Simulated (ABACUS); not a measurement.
# A series of single points on PtSe₂

System: PtSe₂ (3 atoms in the cell).
Method: Kohn-Sham DFT of a periodic cell, PBE, spin-orbit coupling, PseudoDojo NC FR 0.4 PBE stringent, no spin polarisation (ABACUS 3.10.1).

The 7 runs differ only in the geometry, by an even scaling of the cell at fixed fractional positions. The structure derives from an entry of the Crystallography Open Database.

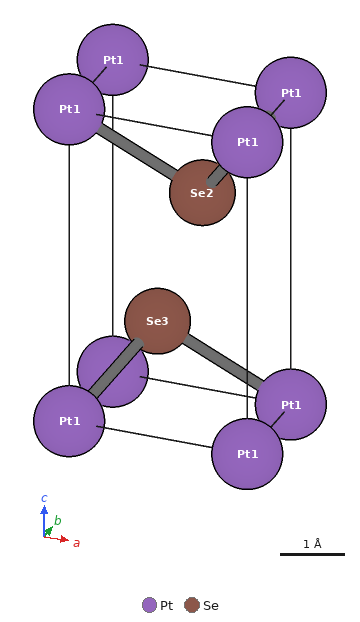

Figure 1. The structure of run 4 (ball-and-stick view of the cell of the calculation, seen slightly off an axis; atoms are numbered from 1 in the order of the input).

### Input file of run 4
```python
"""ABACUS run from a structure file: ASE reads it, the script writes STRU, KPT and INPUT."""
import re
import subprocess
from ase.io import read
from ase.units import Bohr

atoms = read("POSCAR")
atoms = atoms[(-atoms.numbers).argsort(kind="stable")]  # ABACUS lists atoms element by element
pseudo = {'Pt': 'Pt.upf', 'Se': 'Se.upf'}
orbital = {'Pt': 'Pt_confined-atom_7au_3s2p2d1f.orb', 'Se': 'Se_confined-atom_7au_3s3p2d.orb'}
magmoms = None
kmesh = [5, 5, 3]
params = {
    'suffix': 'PtSe2',
    'calculation': 'scf',
    'basis_type': 'lcao',
    'pseudo_dir': './',
    'orbital_dir': './',
    'symmetry': 0,
    'dft_functional': 'pbe',
    'ecutwfc': 105,
    'pseudo_rcut': 10,
    'nspin': 4,
    'nbands': 80,
    'ks_solver': 'genelpa',
    'smearing_method': 'fd',
    'smearing_sigma': 0.00367493,
    'scf_thr': 1e-07,
    'scf_nmax': 100,
    'mixing_type': 'broyden',
    'mixing_beta': 0.4,
    'cal_force': 1,
    'cal_stress': 1,
    'noncolin': 0,
    'lspinorb': 1,
    'out_mul': 1,
}

symbols = atoms.get_chemical_symbols()
elements = list(dict.fromkeys(symbols))
lines = ["ATOMIC_SPECIES"] + [f"{e} {atoms.get_masses()[symbols.index(e)]:.4f} {pseudo[e]}" for e in elements]
if orbital:
    lines += ["", "NUMERICAL_ORBITAL"] + [orbital[e] for e in elements]
lines += ["", "LATTICE_CONSTANT", f"{1 / Bohr:.10f}", "", "LATTICE_VECTORS"]
lines += [" ".join(f"{x:.10f}" for x in v) for v in atoms.cell]
lines += ["", "ATOMIC_POSITIONS", "Direct"]
for e in elements:
    lines += ["", e, "0.0", str(symbols.count(e))]
    for i, p in enumerate(atoms.get_scaled_positions(wrap=False)):
        if symbols[i] == e:
            mag = "" if magmoms is None else " mag " + " ".join(str(x) for x in (magmoms[i] if isinstance(magmoms[i], list) else [magmoms[i]]))
            lines.append(" ".join(f"{x:.10f}" for x in p) + " 1 1 1" + mag)
open("STRU", "w").write("\n".join(lines) + "\n")
open("KPT", "w").write("K_POINTS\n0\nGamma\n%d %d %d 0 0 0\n" % tuple(kmesh))
open("INPUT", "w").write("INPUT_PARAMETERS\n" + "".join(f"{k:<20s}{v}\n" for k, v in params.items()))

done = subprocess.run(['mpirun', '-np', '4', 'abacus'])
if done.returncode:
    raise SystemExit(done.returncode)
log = open("OUT.PtSe2/running_scf.log").read()
print("final energy (eV):", re.findall(r"FINAL_ETOT_IS (\S+)", log))
```

### File POSCAR of run 4
```
PtSe2
1.0
    3.7240000000      0.0000000000      0.0000000000
   -1.8620000000      3.2250786037      0.0000000000
    0.0000000000      0.0000000000      5.0620000000
Pt Se
1 2
Direct
    0.0000000000      0.0000000000      0.0000000000
    0.6666666667      0.3333333333      0.7500000000
    0.3333333333      0.6666666667      0.2500000000
```

### File INPUT of run 4
```
INPUT_PARAMETERS
suffix              PtSe2
calculation         scf
basis_type          lcao
pseudo_dir          ./
orbital_dir         ./
symmetry            0
dft_functional      pbe
ecutwfc             105
pseudo_rcut         10
nspin               4
nbands              80
ks_solver           genelpa
smearing_method     fd
smearing_sigma      0.00367493
scf_thr             1e-07
scf_nmax            100
mixing_type         broyden
mixing_beta         0.4
cal_force           1
cal_stress          1
noncolin            0
lspinorb            1
out_mul             1
```

### File STRU of run 4
```
ATOMIC_SPECIES
Pt 195.0840 Pt.upf
Se 78.9710 Se.upf

NUMERICAL_ORBITAL
Pt_confined-atom_7au_3s2p2d1f.orb
Se_confined-atom_7au_3s3p2d.orb

LATTICE_CONSTANT
1.8897261258

LATTICE_VECTORS
3.7240000000 0.0000000000 0.0000000000
-1.8620000000 3.2250786037 0.0000000000
0.0000000000 0.0000000000 5.0620000000

ATOMIC_POSITIONS
Direct

Pt
0.0
1
0.0000000000 0.0000000000 0.0000000000 1 1 1

Se
0.0
2
0.6666666667 0.3333333333 0.7500000000 1 1 1
0.3333333333 0.6666666667 0.2500000000 1 1 1
```

### File KPT of run 4
```
K_POINTS
0
Gamma
5 5 3 0 0 0
```

Command:
```bash
OMP_NUM_THREADS=1 python run_abacus.py > log
```

Run 5 differs from it as follows:
```diff
-    3.7240000000      0.0000000000      0.0000000000
-   -1.8620000000      3.2250786037      0.0000000000
-    0.0000000000      0.0000000000      5.0620000000
+    3.7486629704      0.0000000000      0.0000000000
+   -1.8743314852      3.2464373626      0.0000000000
+    0.0000000000      0.0000000000      5.0955241558
-3.7240000000 0.0000000000 0.0000000000
--1.8620000000 3.2250786037 0.0000000000
-0.0000000000 0.0000000000 5.0620000000
+3.7486629704 0.0000000000 0.0000000000
+-1.8743314852 3.2464373626 0.0000000000
+0.0000000000 0.0000000000 5.0955241558
```

### Results, with one run withheld

```tsv
run	volume per atom (Å³)	free energy per atom, from the lowest run given (meV)	pressure (GPa)
1	19.049	133.89	19.29
2	19.455	90.66	15.26
3	19.860	56.97	11.66
4	20.265	31.96	8.44
5	20.671	?	?
6	21.076	4.17	3.01
7	21.481	0.00	0.72
```

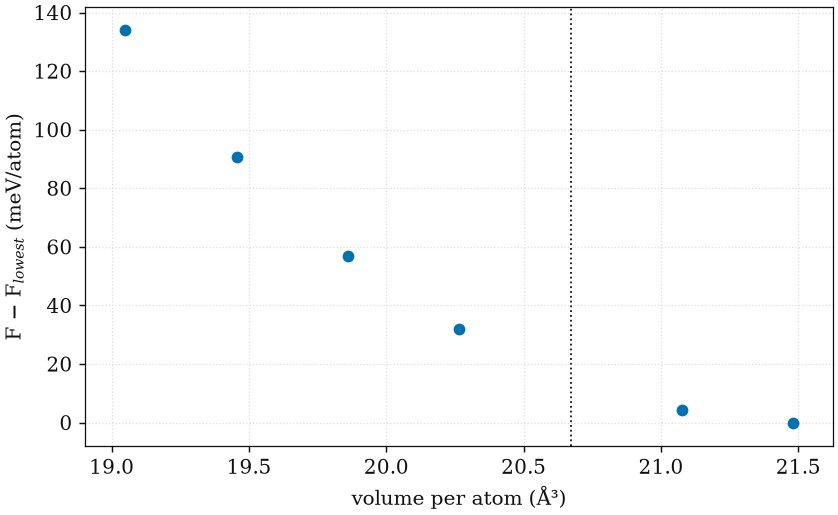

Figure 2. Free energy per atom of the runs given; the dotted line marks run 5.

Estimate the energy of run 5 from the others.

A cubic polynomial in V^(−2/3) (the Birch–Murnaghan form), fitted to the 6 runs given, misses them by at most 0.04 meV per atom. With x = V^(−2/3) − 0.13497 Å⁻², it reads F = 37.268 + 12702 x + 1.0914e+06 x² + 2.2214e+06 x³ (meV per atom). At run 5 it gives 14.56 meV per atom, and the run itself gives 14.37. The slope of the fit gives a pressure −dF/dV of 5.44 GPa there, and the run prints 5.58 GPa. The two needn't agree exactly: the fit is approximate, and the printed stress carries an error of its own. The fit has no minimum inside this range.

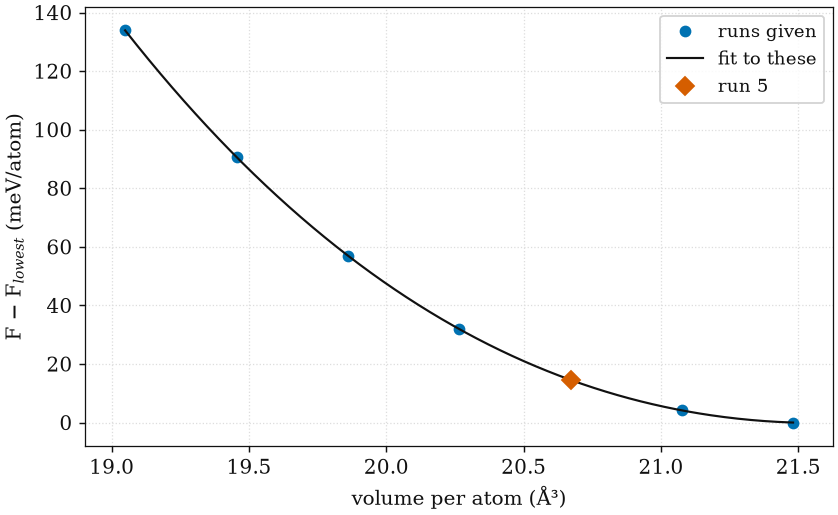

Figure 3. The fit and the withheld run.

### Some lines of the output (run 5)
```
[...]
 E_Fermi        1.0480724941         14.2597578368
 E_Fermi        1.0425838628         14.1850811769
 E_Fermi        1.0429138981         14.1895715377
 E_Fermi        1.0435337426         14.1980049540
 E_Fermi        1.0435847046         14.1986983280
 E_Fermi        1.0436093603         14.1990337862
 E_Fermi        1.0436066195         14.1989964957
 E_Fermi        1.0436085495         14.1990227548
 E_KS(sigma->0) -1614.3031268443     -21963.7208242999
 E_Fermi        1.0436084175         14.1990209583
 final etot is -21963.722964 eV
 EFERMI = 14.199020958 eV
 TOTAL-PRESSURE: 55.796636 KBAR
 !FINAL_ETOT_IS -21963.7229641670455749 eV
```

Notes: Points of doubt noted for this run: home made orbitals.

Cost: 7 timed runs behind this (PBE equation of state with spin-orbit coupling; inputs of 3 atoms) took 33 to 36 s of wall time each (median 35 s), on 4 MPI ranks of AMD EPYC 7R13 (Zen 3). The hosts were shared with other jobs.
